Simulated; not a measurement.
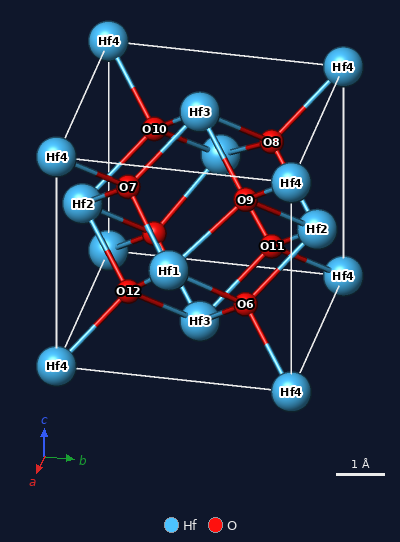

The structure as given in the input (ball-and-stick view of the cell of the calculation, seen at an oblique angle; atoms are numbered from 1 in the order of the input). An atom can appear more than once, as a periodic image.

# HfO2: one change and its effect

System: HfO2 (Amm2, 12 atoms in the cell).
Method of the first run: DFT PBE, scalar-relativistic, plane waves, PAW, no spin polarisation.

The structure derives from an entry of the Crystallography Open Database. Text and figures count atoms from 1; the logs count them from 0 in places.

### Input, the first run
```yaml
crystal:
  lattice:
    - [5.115, 0.0, 0.0]
    - [0.0, -5.115, 0.0]
    - [0.0, 0.0, -5.115]
  atoms:
    - { symbol: Hf, position: [-0.027648359, 0.472351641, 0.5] }
    - { symbol: Hf, position: [0.5, 0.0, 0.5] }
    - { symbol: Hf, position: [0.5, 0.5, 0.0] }
    - { symbol: Hf, position: [0.0, 0.0, 0.0] }
    - { symbol: O, position: [0.25, 0.25, 0.25] }
    - { symbol: O, position: [0.75, 0.75, 0.25] }
    - { symbol: O, position: [0.75, 0.25, 0.75] }
    - { symbol: O, position: [0.25, 0.75, 0.75] }
    - { symbol: O, position: [0.75, 0.75, 0.75] }
    - { symbol: O, position: [0.25, 0.25, 0.75] }
    - { symbol: O, position: [0.25, 0.75, 0.25] }
    - { symbol: O, position: [0.75, 0.25, 0.25] }
basis:
  ecutwfc: 420
kpoints:
  mp_grid: { grid: [6, 6, 6] }
hamiltonian:
  xc: pbe
scf:
  occupations: { method: gaussian, width: 0.05 }
output:
  forces: true
  stress: true
  eigenvalues: true
```

Launched with:
```bash
dft run input.yaml --threads 2 --pin off --max-ram 5120MiB --backend cpu --events-out ev --progress --plain --runs-dir out
```

Hardware: 2 threads of Arm Neoverse V1, 24 GiB of memory available, shared host.

### Output, shortened to warnings, some set-up lines, iterations and results (the first run)
```
Basis set: ecut = 420 eV, 2601 PW (Γ), exchange–correlation on 72×72×72 points (8 copies of the dense FFT grid, shifted against one another)
Symmetry: 4 space group operations
k-points: 52 of 216 (time reversal used)
Initial density: superposition of atomic densities (neutral atoms: chi_scale 0, normalization atom), corrected by the library's trained network
[...]
SCF iter   1: F=—  HF=-67445.342659 eV  |F-HF|=—  |Δ(HF+E_count)|=         —  Δρ=2.81e-3  dr2=8.59e-3  ethr=1.77e-3  ⟨swp⟩=5.2  Hψ=14690  notcnv=0  defer=120
SCF iter   2: F=—  HF=-67445.343418 eV  |F-HF|=—  |Δ(HF+E_count)|=   7.58e-4  Δρ=1.17e-3  dr2=9.73e-4  ethr=5.65e-6  ⟨swp⟩=2.0  Hψ=8632  notcnv=0  defer=157
SCF iter   3: F=—  HF=-67445.344290 eV  |F-HF|=—  |Δ(HF+E_count)|=   8.73e-4  Δρ=6.47e-4  dr2=3.94e-4  ethr=6.40e-7  ⟨swp⟩=2.0  Hψ=6968  notcnv=0
SCF iter   4: F=—  HF=-67445.344889 eV  |F-HF|=—  |Δ(HF+E_count)|=   5.99e-4  Δρ=1.70e-4  dr2=4.75e-5  ethr=2.59e-7  ⟨swp⟩=2.0  Hψ=8302  notcnv=0
SCF iter   5: F=—  HF=-67445.344139 eV  |F-HF|=—  |Δ(HF+E_count)|=   7.50e-4  Δρ=9.16e-5  dr2=1.33e-5  ethr=3.12e-8  ⟨swp⟩=2.0  Hψ=8246  notcnv=0
SCF iter   6: F=—  HF=-67445.344155 eV  |F-HF|=—  |Δ(HF+E_count)|=   1.59e-5  Δρ=3.69e-5  dr2=2.19e-6  ethr=8.75e-9  ⟨swp⟩=2.0  Hψ=7470  notcnv=0
SCF iter   7: F=—  HF=-67445.344158 eV  |F-HF|=—  |Δ(HF+E_count)|=   2.72e-6  Δρ=2.27e-5  dr2=5.89e-7  ethr=1.44e-9  ⟨swp⟩=2.0  Hψ=7470  notcnv=0
SCF iter   8: F=-67445.344158 eV  HF=-67445.344158 eV  |F-HF|=1.07e-8  |Δ(HF+E_count)|=   7.08e-8  Δρ=5.08e-6  dr2=2.39e-8  ethr=6.58e-11  ⟨swp⟩=7.6  Hψ=21558  notcnv=0
SCF 1 converged in 8 iterations: F = -67445.344158 eV  dr2 = 2.39e-8
SCF converged after 8 iterations
Free energy (F): -67445.344158 eV
Harris-Foulkes:  -67445.344158 eV  (|F-HF|=1.07e-8)
Internal energy: -67445.344158 eV  (E = F + TS)
E sigma→0 (E₀):  -67445.344158 eV
Fermi energy:    17.489242 eV
--- Per-component energies (eV) ---
  E_band       = 126.535319
  E_kinetic    = 3081.038330
  E_local      = -23306.630896  (includes V_loc(G=0)·N_el)
  E_nonlocal   = -4589.975009
  E_hartree    = 10668.033682
  E_xc         = -1789.690572
  E_vxc        = -1817.512018  (∫ρ·V_xc dr)
  E_paw        = -28969.303415  (= ΣΔE_a)
  E_vpaw       = 5423.530872  (= ΣTr[D̂ρ^β])
  E_aug_tail   = 0.019834  (compensation charges beyond the density's cutoff)
  E_ewald      = -22538.836113
  E_smearing   = -0.000000  (= −TS)
  E_closure    = -0.000000  (closes the sum)
  Σ components = -67445.344158   (vs F -67445.344158, Δ=0.00e0)
--- Forces (eV/Å), atoms counted from 1 ---
  atom   1  Hf     2.16349541    -2.16349541     0.00000000
  atom   2  Hf    -1.25952811     1.25952811     0.00000000
  atom   3  Hf    -1.24341867    -1.20542144     0.00000000
  atom   4  Hf     1.20542144     1.24341867     0.00000000
  atom   5  O     -0.10801137     0.07084704    -0.02721934
  atom   6  O     -0.07084704     0.10801137    -0.02721934
  atom   7  O     -0.34188034     0.34188034    -0.26858646
  atom   8  O      0.08780423    -0.08780423    -0.14464270
  atom   9  O     -0.07084704     0.10801137     0.02721934
  atom  10  O     -0.10801137     0.07084704     0.02721934
  atom  11  O      0.08780423    -0.08780423     0.14464270
  atom  12  O     -0.34188034     0.34188034     0.26858646
  max |Σ_I F_I| component: 1.01e-4 eV/Å
--- Stress (GPa, compression-positive) ---
       -1.381353      -1.224110       0.000000
       -1.224110      -1.381353       0.000000
        0.000000       0.000000      -1.012122
  P = ⅓ Tr σ = -1.2583 GPa (-12.583 kbar)
```

The second run used a changed input.

### The two runs side by side

```csv
quantity,the first run,the second run
outcome,converged,converged
free energy per atom (eV),−5620.4453,−5620.4603
gap on the mesh (eV),3.46,3.61
pressure (GPa),−1.26,−2.00
largest force (eV/Å),3.060,1.766
SCF iterations,8,8
irreducible k-points,52,52
plane waves at Γ,2601,2601
wall time (shared host),41 s,41 s
```

Which change of the input explains these differences?

The change (lines with − go, lines with + come):
```diff
-    - { symbol: Hf, position: [-0.027648359, 0.472351641, 0.5] }
+    - { symbol: Hf, position: [0.0172802244, 0.5172802244, 0.5] }
```

With the same functional and potentials, the second run lies 14.9 meV per atom lower. The gap on the mesh goes from 3.46 to 3.61 eV. The pressure goes from −1.26 to −2.00 GPa. The largest force goes from 3.060 to 1.766 eV/Å. The number of SCF iterations is the same.

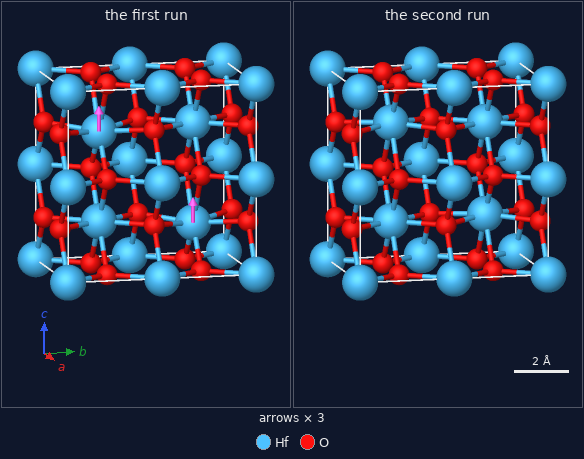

The two input geometries at one scale (ball-and-stick view of the cell 2 times as large as that of the calculation, set on its symmetry axes, seen slightly off an axis). The pink arrows on the first give the shifts of the atoms relative to the cell, magnified 3 times. A Hf atom moves most: 0.33 Å. O stays in place. The cell stays as it was. Among the contacts that change: Hf–O 2.381 → 2.114 Å, Hf–O 2.055 → 2.318 Å, Hf–O 2.224 → 2.218 Å.

### Output, shortened to warnings, some set-up lines, iterations and results (the second run)
```
Basis set: ecut = 420 eV, 2601 PW (Γ), exchange–correlation on 72×72×72 points (8 copies of the dense FFT grid, shifted against one another)
Symmetry: 4 space group operations
k-points: 52 of 216 (time reversal used)
Initial density: superposition of atomic densities (neutral atoms: chi_scale 0, normalization atom), corrected by the library's trained network
[...]
SCF iter   1: F=—  HF=-67445.521763 eV  |F-HF|=—  |Δ(HF+E_count)|=         —  Δρ=2.55e-3  dr2=6.65e-3  ethr=1.77e-3  ⟨swp⟩=5.3  Hψ=14672  notcnv=0  defer=107
SCF iter   2: F=—  HF=-67445.522802 eV  |F-HF|=—  |Δ(HF+E_count)|=   1.04e-3  Δρ=1.06e-3  dr2=7.13e-4  ethr=4.38e-6  ⟨swp⟩=2.0  Hψ=8672  notcnv=0  defer=160
SCF iter   3: F=—  HF=-67445.523699 eV  |F-HF|=—  |Δ(HF+E_count)|=   8.97e-4  Δρ=6.03e-4  dr2=3.20e-4  ethr=4.69e-7  ⟨swp⟩=2.0  Hψ=7145  notcnv=0  defer=62
SCF iter   4: F=—  HF=-67445.524298 eV  |F-HF|=—  |Δ(HF+E_count)|=   5.99e-4  Δρ=1.59e-4  dr2=4.27e-5  ethr=2.10e-7  ⟨swp⟩=2.0  Hψ=8302  notcnv=0  defer=62
SCF iter   5: F=—  HF=-67445.523500 eV  |F-HF|=—  |Δ(HF+E_count)|=   7.98e-4  Δρ=8.73e-5  dr2=1.08e-5  ethr=2.81e-8  ⟨swp⟩=2.0  Hψ=8286  notcnv=0  defer=62
SCF iter   6: F=—  HF=-67445.523516 eV  |F-HF|=—  |Δ(HF+E_count)|=   1.53e-5  Δρ=3.37e-5  dr2=1.66e-6  ethr=7.10e-9  ⟨swp⟩=2.0  Hψ=7470  notcnv=0  defer=62
SCF iter   7: F=—  HF=-67445.523518 eV  |F-HF|=—  |Δ(HF+E_count)|=   1.92e-6  Δρ=2.06e-5  dr2=4.67e-7  ethr=1.09e-9  ⟨swp⟩=2.0  Hψ=7470  notcnv=0  defer=62
SCF iter   8: F=-67445.523518 eV  HF=-67445.523518 eV  |F-HF|=1.13e-8  |Δ(HF+E_count)|=   1.56e-8  Δρ=3.88e-6  dr2=1.07e-8  ethr=6.58e-11  ⟨swp⟩=8.2  Hψ=21960  notcnv=0
SCF 1 converged in 8 iterations: F = -67445.523518 eV  dr2 = 1.07e-8
SCF converged after 8 iterations
Free energy (F): -67445.523518 eV
Harris-Foulkes:  -67445.523518 eV  (|F-HF|=1.13e-8)
Internal energy: -67445.523518 eV  (E = F + TS)
E sigma→0 (E₀):  -67445.523518 eV
Fermi energy:    17.432415 eV
--- Per-component energies (eV) ---
  E_band       = 127.079322
  E_kinetic    = 3079.963319
  E_local      = -23270.290174  (includes V_loc(G=0)·N_el)
  E_nonlocal   = -4590.187442
  E_hartree    = 10650.271859
  E_xc         = -1789.449287
  E_vxc        = -1817.197886  (∫ρ·V_xc dr)
  E_paw        = -28968.968025  (= ΣΔE_a)
  E_vpaw       = 5424.225380  (= ΣTr[D̂ρ^β])
  E_aug_tail   = 0.019827  (compensation charges beyond the density's cutoff)
  E_ewald      = -22556.883594
  E_smearing   = -0.000000  (= −TS)
  E_closure    = 0.000000  (closes the sum)
  Σ components = -67445.523518   (vs F -67445.523518, Δ=0.00e0)
--- Forces (eV/Å), atoms counted from 1 ---
  atom   1  Hf    -1.24880791     1.24880791     0.00000000
  atom   2  Hf     0.78594511    -0.78594511     0.00000000
  atom   3  Hf     0.78207697     0.75886413     0.00000000
  atom   4  Hf    -0.75886413    -0.78207697     0.00000000
  atom   5  O      0.04492399    -0.06128611    -0.01137855
  atom   6  O      0.06128611    -0.04492399    -0.01137855
  atom   7  O     -0.02598471     0.02598471    -0.06799101
  atom   8  O      0.13956982    -0.13956982    -0.08708376
  atom   9  O      0.06128611    -0.04492399     0.01137855
  atom  10  O      0.04492399    -0.06128611     0.01137855
  atom  11  O      0.13956982    -0.13956982     0.08708376
  atom  12  O     -0.02598471     0.02598471     0.06799101
  max |Σ_I F_I| component: 5.95e-5 eV/Å
--- Stress (GPa, compression-positive) ---
       -2.040509      -0.485233       0.000000
       -0.485233      -2.040509       0.000000
        0.000000       0.000000      -1.916929
  P = ⅓ Tr σ = -1.9993 GPa (-19.993 kbar)
```

For both runs: Spin–orbit coupling is left out, which matters for Hf.
